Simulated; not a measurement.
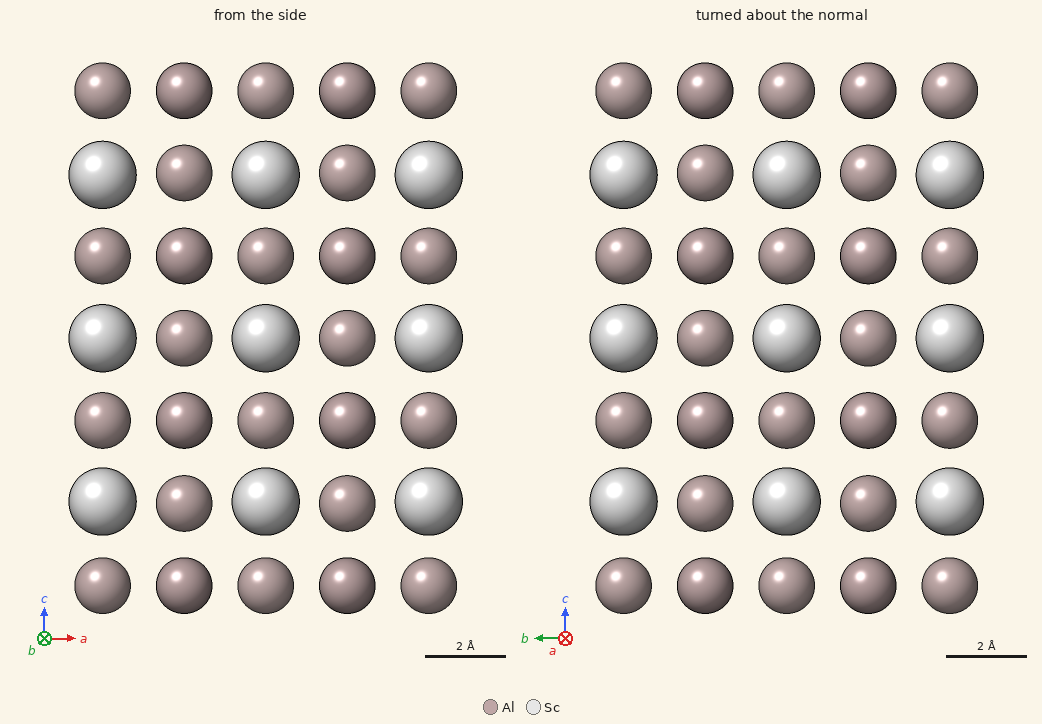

A spheres-only picture of a periodic slab, seen from the side and turned about the normal. The surface normal points up in side views; the vacuum is left out. 2×2 cells are drawn in the plane, with atoms at the edges repeated.

The cell holds 3 Sc, 11 Al. The slab was cut from bulk ScAl3 (Pm-3m).

Q: Which elements lie outermost on each side?

A: The top face ends in Al, the bottom face in Al. The two faces are alike.

Q: Estimate the thickness.

A: About 12 Å from the lowest to the highest atom.

Q: Write the layer sequence, upper face first.

A: Seven planes: Al / ScAl / Al / ScAl / Al / ScAl / Al.

Q: On which plane does the slab lie?

A: (1 0 0).

The cell started as a structure based on an entry of the Materials Project, from which, or from its relaxed cell, a slab was cut. The atoms were relaxed in a fixed cell with DFT PBE, scalar-relativistic, plane waves, PAW.

The PBE relaxation behind this (14 atoms in its input) needed 94 s of wall time on one thread of Intel Xeon 6975P-C (Granite Rapids), with a peak memory of 0.71 GiB. The host was shared with other jobs. The program was a development build.
